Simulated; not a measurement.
**What a change does: single-point calculation on FeCo$_{3}$**

System: FeCo$_{3}$ (4 atoms in the cell).
Method of run A: DFT PBEsol, scalar-relativistic, plane waves, PAW, spin-polarised.

The structure derives from a Materials Project entry. Text and figures count atoms from 1; the logs count them from 0 in places.

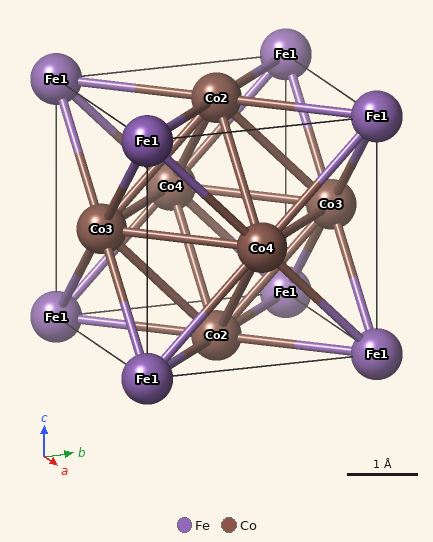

Fig. 1: The structure (ball-and-stick view of the cell of the calculation, seen slightly off an axis; atoms are numbered from 1 in the order of the input). An atom can appear more than once, as a periodic image.

**The input, run A**
```yaml
crystal:
  lattice:
    - [3.53570262, 0.0, 0.0]
    - [0.0, 3.53570262, 0.0]
    - [0.0, 0.0, 3.53570262]
  atoms:
    - { symbol: Fe, position: [0.0, 0.0, 0.0], spin: 2.85 }
    - { symbol: Co, position: [0.5, 0.5, 0.0], spin: 1.83 }
    - { symbol: Co, position: [0.5, 0.0, 0.5], spin: 1.83 }
    - { symbol: Co, position: [0.0, 0.5, 0.5], spin: 1.83 }
basis:
  ecutwfc: 420
kpoints:
  mp_grid: { grid: [6, 6, 6] }
hamiltonian:
  xc: pbesol
scf:
  occupations: { method: gaussian, width: 0.1 }
output:
  forces: true
  stress: true
  eigenvalues: true
  populations: true
magnetization:
  spin_polarized: true
```

Launched with:
```bash
dft run input.yaml --threads 1 --pin off --max-ram 2560MiB --backend cpu --events-out ev --progress --plain --runs-dir out
```

Hardware: 1 thread of Intel Xeon (Granite Rapids), 192 GiB of memory available, shared host.

**Output, shortened to warnings, some set-up lines, iterations and results (run A)**
```
Basis set: ecut = 420 eV, 847 PW (Γ), exchange–correlation on 48×48×48 points (8 copies of the dense FFT grid, shifted against one another)
Symmetry: 48 space group operations
k-points: 20 of 216
Initial density: superposition of atomic densities (chi_scale 0.1, normalization cell)
[...]
SCF iter   1: F=—  HF=-19727.308785 eV  |F-HF|=—  |Δ(HF+E_count)|=         —  Δρ=9.39e-2 (↑6.51e-2 ↓9.39e-2)  dr2=6.01e0  dr2_m=3.10e-1  M=7.436 μB ∫|m|=7.635 μB  β_m=0.30  …
SCF iter   2: F=—  HF=-19725.273989 eV  |F-HF|=—  |Δ(HF+E_count)|=    2.03e0  Δρ=4.95e-2 (↑1.95e-2 ↓4.95e-2)  dr2=4.60e-1  dr2_m=4.31e-1  M=7.925 μB ∫|m|=8.180 μB  β_m=0.36  …
SCF iter   3: F=—  HF=-19726.228297 eV  |F-HF|=—  |Δ(HF+E_count)|=   9.54e-1  Δρ=2.33e-2 (↑2.33e-2 ↓1.82e-2)  dr2=3.85e-2  dr2_m=1.50e-1  M=7.850 μB ∫|m|=8.192 μB  β_m=0.55  …
SCF iter   4: F=—  HF=-19727.315386 eV  |F-HF|=—  |Δ(HF+E_count)|=    1.09e0  Δρ=1.97e-2 (↑1.97e-2 ↓8.67e-3)  dr2=1.30e-1  dr2_m=3.97e-2  M=7.761 μB ∫|m|=8.167 μB  β_m=0.77  …
SCF iter   5: F=—  HF=-19727.658133 eV  |F-HF|=—  |Δ(HF+E_count)|=   3.43e-1  Δρ=9.91e-3 (↑9.91e-3 ↓4.46e-3)  dr2=5.74e-2  dr2_m=3.39e-3  M=7.624 μB ∫|m|=8.081 μB  β_m=0.65  …
[... 5 lines ...]
SCF iter  11: F=—  HF=-19727.664287 eV  |F-HF|=—  |Δ(HF+E_count)|=   2.26e-6  Δρ=3.33e-5 (↑3.13e-5 ↓3.33e-5)  dr2=1.23e-7  dr2_m=3.86e-7  M=7.536 μB ∫|m|=8.014 μB  β_m=0.97  …
SCF iter  12: F=—  HF=-19727.664287 eV  |F-HF|=—  |Δ(HF+E_count)|=   3.69e-8  Δρ=2.54e-5 (↑2.52e-5 ↓2.54e-5)  dr2=6.55e-7  dr2_m=1.47e-9  M=7.536 μB ∫|m|=8.014 μB  β_m=0.97  …
SCF iter  13: F=—  HF=-19727.664287 eV  |F-HF|=—  |Δ(HF+E_count)|=   2.28e-8  Δρ=5.23e-6 (↑3.89e-6 ↓5.23e-6)  dr2=2.23e-8  dr2_m=4.53e-10  M=7.536 μB ∫|m|=8.014 μB  β_m=0.99  …
SCF iter  14: F=-19727.664287 eV  HF=-19727.664287 eV  |F-HF|=1.90e-9  |Δ(HF+E_count)|=  9.17e-10  Δρ=1.45e-6 (↑1.41e-6 ↓1.45e-6)  dr2=2.33e-9  dr2_m=7.08e-12  M=7.536 μB …
SCF 1 converged in 14 iterations: F = -19727.664287 eV  dr2 = 2.33e-9
SCF converged after 14 iterations
Magnetization: 7.5360 μB (37.2680 up, 29.7320 down)
Absolute magnetization: 8.0157 μB (∫|ρ↑−ρ↓|, with the PAW one-centre terms)
Spin contamination: 0.1121 ħ² per cell (⟨S²⟩ above its minimum at these occupations)
Per-site moments (μB) at R_I (Å): [(2.6300353058802064, 1.0312992107801802), (1.702551079532787, 1.0312992107801802), (1.7025510795327856, 1.0312992107801802), (1.7025510795327863, 1.0312992107801802)]
Free energy (F): -19727.664287 eV
Harris-Foulkes:  -19727.664287 eV  (|F-HF|=1.90e-9)
Internal energy: -19727.638823 eV  (E = F + TS)
E sigma→0 (E₀):  -19727.651555 eV
Entropy (-TS):   -0.025465 eV (-6.366 meV/atom)
Fermi energy:    18.384257 eV
--- Per-component energies (eV) ---
  E_band       = -957.114048
  E_kinetic    = 1710.203196
  E_local      = -10613.120651  (includes V_loc(G=0)·N_el)
  E_nonlocal   = 1588.241857
  E_hartree    = 4440.148767
  E_xc         = -589.772731
  E_vxc        = -764.163060  (∫ρ·V_xc dr)
  E_paw        = -5783.037529  (= ΣΔE_a)
  E_vpaw       = -1758.579752  (= ΣTr[D̂ρ^β])
  E_aug_tail   = 0.000982  (compensation charges beyond the density's cutoff)
  E_ewald      = -10481.047173
  E_core_change = 0.744459  (= ΣΔE_core)
  E_smearing   = -0.025465  (= −TS)
  E_closure    = 0.000000  (closes the sum)
  Σ components = -19727.664287   (vs F -19727.664287, Δ=0.00e0)
--- Forces (eV/Å), atoms counted from 1 ---
  atom   1  Fe    -0.00000000     0.00000000    -0.00000000
  atom   2  Co     0.00000000    -0.00000000     0.00000000
  atom   3  Co     0.00000000    -0.00000000     0.00000000
  atom   4  Co     0.00000000     0.00000000     0.00000000
  max |Σ_I F_I| component: 4.10e-28 eV/Å
--- Stress (GPa, compression-positive) ---
       -7.527402      -0.000000      -0.000000
        0.000000      -7.527402       0.000000
        0.000000       0.000000      -7.527402
  P = ⅓ Tr σ = -7.5274 GPa (-75.274 kbar)
--- Löwdin populations: 4 sites ---
  site symbol       q [e]    m [muB]
     0     Fe     15.7798     2.6841
     1     Co     16.7667     1.6975
     2     Co     16.7667     1.6975
     3     Co     16.7667     1.6975
  spilling = 0.013734 (of n_electrons = 67.000000)
```

The input of run B differs as follows (lines with − go, lines with + come):
```diff
-  occupations: { method: gaussian, width: 0.1 }
+  occupations: { method: gaussian, width: 0.01 }
```

What does this change do to the results?

The total energy of run B is 0.02 meV per atom lower, which comes with the changed settings and measures no stability. The net moment of the cell goes from 7.54 to 7.62 μB. The pressure goes from −7.53 to −7.11 GPa. The SCF takes 15 iterations against 14.

**Output, shortened to warnings, some set-up lines, iterations and results (run B)**
```
Basis set: ecut = 420 eV, 847 PW (Γ), exchange–correlation on 48×48×48 points (8 copies of the dense FFT grid, shifted against one another)
Symmetry: 48 space group operations
k-points: 20 of 216
Initial density: superposition of atomic densities (chi_scale 0.1, normalization cell)
[...]
SCF iter   1: F=—  HF=-19727.292431 eV  |F-HF|=—  |Δ(HF+E_count)|=         —  Δρ=9.68e-2 (↑6.16e-2 ↓9.68e-2)  dr2=5.98e0  dr2_m=3.40e-1  M=7.528 μB ∫|m|=7.727 μB  β_m=0.30  …
SCF iter   2: F=—  HF=-19725.211805 eV  |F-HF|=—  |Δ(HF+E_count)|=    2.08e0  Δρ=4.66e-2 (↑2.01e-2 ↓4.66e-2)  dr2=3.79e-1  dr2_m=4.05e-1  M=7.917 μB ∫|m|=8.180 μB  β_m=0.35  …
SCF iter   3: F=—  HF=-19726.199909 eV  |F-HF|=—  |Δ(HF+E_count)|=   9.88e-1  Δρ=2.37e-2 (↑2.37e-2 ↓1.79e-2)  dr2=4.05e-2  dr2_m=1.52e-1  M=7.861 μB ∫|m|=8.198 μB  β_m=0.57  …
SCF iter   4: F=—  HF=-19727.350484 eV  |F-HF|=—  |Δ(HF+E_count)|=    1.15e0  Δρ=2.25e-2 (↑2.25e-2 ↓8.08e-3)  dr2=1.40e-1  dr2_m=5.85e-2  M=7.861 μB ∫|m|=8.264 μB  β_m=0.78  …
SCF iter   5: F=—  HF=-19727.653739 eV  |F-HF|=—  |Δ(HF+E_count)|=   3.03e-1  Δρ=8.00e-3 (↑6.99e-3 ↓8.00e-3)  dr2=5.16e-2  dr2_m=4.60e-3  M=7.639 μB ∫|m|=8.115 μB  β_m=0.65  …
[... 6 lines ...]
SCF iter  12: F=—  HF=-19727.651819 eV  |F-HF|=—  |Δ(HF+E_count)|=   2.01e-8  Δρ=9.65e-6 (↑4.52e-6 ↓9.65e-6)  dr2=7.19e-8  dr2_m=6.49e-9  M=7.622 μB ∫|m|=8.106 μB  β_m=0.96  …
SCF iter  13: F=—  HF=-19727.651819 eV  |F-HF|=—  |Δ(HF+E_count)|=   2.82e-9  Δρ=9.00e-6 (↑7.38e-6 ↓9.00e-6)  dr2=3.21e-8  dr2_m=1.81e-8  M=7.622 μB ∫|m|=8.106 μB  β_m=0.98  …
SCF iter  14: F=—  HF=-19727.651819 eV  |F-HF|=—  |Δ(HF+E_count)|=   6.52e-9  Δρ=1.50e-5 (↑3.20e-6 ↓1.50e-5)  dr2=1.21e-7  dr2_m=1.87e-8  M=7.622 μB ∫|m|=8.106 μB  β_m=0.99  …
SCF iter  15: F=-19727.651819 eV  HF=-19727.651819 eV  |F-HF|=1.02e-8  |Δ(HF+E_count)|=   5.65e-9  Δρ=4.12e-6 (↑2.21e-6 ↓4.12e-6)  dr2=1.09e-8  dr2_m=2.01e-9  M=7.622 μB …
SCF 1 converged in 15 iterations: F = -19727.651819 eV  dr2 = 1.09e-8
SCF converged after 15 iterations
Magnetization: 7.6224 μB (37.3112 up, 29.6888 down)
Absolute magnetization: 8.1074 μB (∫|ρ↑−ρ↓|, with the PAW one-centre terms)
Spin contamination: 0.1139 ħ² per cell (⟨S²⟩ above its minimum at these occupations)
Per-site moments (μB) at R_I (Å): [(2.645207840473682, 1.0312992107801802), (1.727007812096917, 1.0312992107801802), (1.7270078120969174, 1.0312992107801802), (1.7270078120969168, 1.0312992107801802)]
Free energy (F): -19727.651819 eV
Harris-Foulkes:  -19727.651819 eV  (|F-HF|=1.02e-8)
Internal energy: -19727.651433 eV  (E = F + TS)
E sigma→0 (E₀):  -19727.651626 eV
Entropy (-TS):   -0.000386 eV (-0.097 meV/atom)
Fermi energy:    18.386310 eV
--- Per-component energies (eV) ---
  E_band       = -957.238248
  E_kinetic    = 1710.113954
  E_local      = -10612.921862  (includes V_loc(G=0)·N_el)
  E_nonlocal   = 1588.292355
  E_hartree    = 4440.004995
  E_xc         = -589.776445
  E_vxc        = -764.166949  (∫ρ·V_xc dr)
  E_paw        = -5783.062699  (= ΣΔE_a)
  E_vpaw       = -1758.564073  (= ΣTr[D̂ρ^β])
  E_aug_tail   = 0.000982  (compensation charges beyond the density's cutoff)
  E_ewald      = -10481.047173
  E_core_change = 0.744459  (= ΣΔE_core)
  E_smearing   = -0.000386  (= −TS)
  E_closure    = -0.000000  (closes the sum)
  Σ components = -19727.651819   (vs F -19727.651819, Δ=0.00e0)
--- Forces (eV/Å), atoms counted from 1 ---
  atom   1  Fe    -0.00000000     0.00000000     0.00000000
  atom   2  Co    -0.00000000     0.00000000     0.00000000
  atom   3  Co     0.00000000    -0.00000000     0.00000000
  atom   4  Co     0.00000000    -0.00000000     0.00000000
  max |Σ_I F_I| component: 1.14e-28 eV/Å
--- Stress (GPa, compression-positive) ---
       -7.108744       0.000000      -0.000000
        0.000000      -7.108744       0.000000
        0.000000       0.000000      -7.108744
  P = ⅓ Tr σ = -7.1087 GPa (-71.087 kbar)
--- Löwdin populations: 4 sites ---
  site symbol       q [e]    m [muB]
     0     Fe     15.7801     2.7010
     1     Co     16.7655     1.7224
     2     Co     16.7655     1.7224
     3     Co     16.7655     1.7224
  spilling = 0.013780 (of n_electrons = 67.000000)
```

**The two runs side by side**

| quantity | run A | run B |
| --- | --- | --- |
| outcome | converged | converged |
| free energy per atom (eV) | −4931.9161 | −4931.9130 |
| energy per atom, smearing taken to zero (eV) | −4931.9129 | −4931.9129 |
| gap on the mesh (eV) | 0.00 | 0.00 |
| net moment of the cell (μB) | 7.54 | 7.62 |
| absolute moment of the cell (μB) | 8.02 | 8.11 |
| pressure (GPa) | −7.53 | −7.11 |
| largest force (eV/Å) | 0.000 | 0.000 |
| SCF iterations | 14 | 15 |
| irreducible k-points | 20 | 20 |
| plane waves at Γ | 847 | 847 |
| wall time (shared host) | 5 s | 5.5 s |

For run A: The cell is under a tension of 7.5 GPa at this level, so it is not at its volume of zero pressure. For run B: The cell is under a tension of 7.1 GPa at this level, so it is not at its volume of zero pressure.
